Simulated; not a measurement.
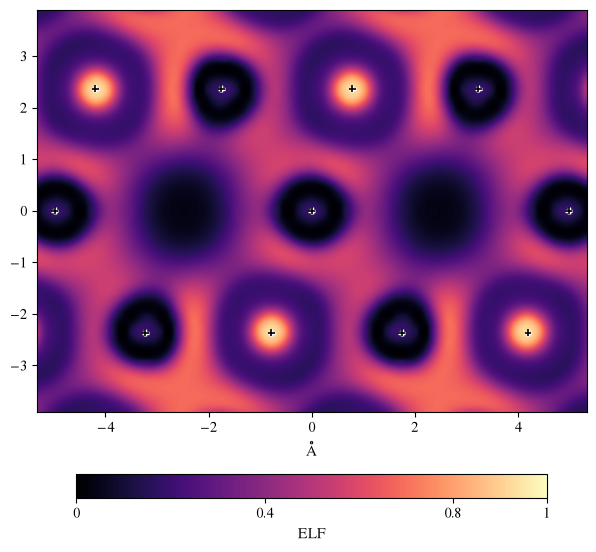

The electron localisation function on a plane through atoms (crosses mark nuclei in the plane).

Level of theory: DFT PBEsol, scalar-relativistic, plane waves, PAW.

Candidates:
A. Ge₂Sb₂Te₅, a = 4.20 Å, b = 4.20 Å, c = 17.10 Å, α = 90.00°, β = 90.00°, γ = 120.00°. Space group P-3m1; a cell that goes back to a database of computed crystals (as listed there, or changed since), not necessarily the ambient phase.
B. Al₃Cu₂, a = 4.10 Å, b = 4.10 Å, c = 9.96 Å, α = 90.00°, β = 90.00°, γ = 60.00°. Space group P-3m1; a cell that goes back to a database of computed crystals (as listed there, or changed since), not necessarily the ambient phase; computed without spin polarisation.

> Which system is this?

Candidate B: Al₃Cu₂ on the (11̄0) plane of the calculation cell, which holds Al and Cu. Al–Cu (2.45 Å): the ELF peaks at about 0.70 between the atoms. Al–Cu (2.49 Å): the ELF is about 0.45 at the midpoint.

Wall times: PBEsol single point (10 atoms), 14 s on 2 threads of Intel Xeon 6975P-C (Granite Rapids); PBEsol cell relaxation (9 atoms), 3.3 min on 2 threads of Arm Neoverse V2. This isn't a like-for-like benchmark. The hosts were shared, so the times are rough. The program was a development build.
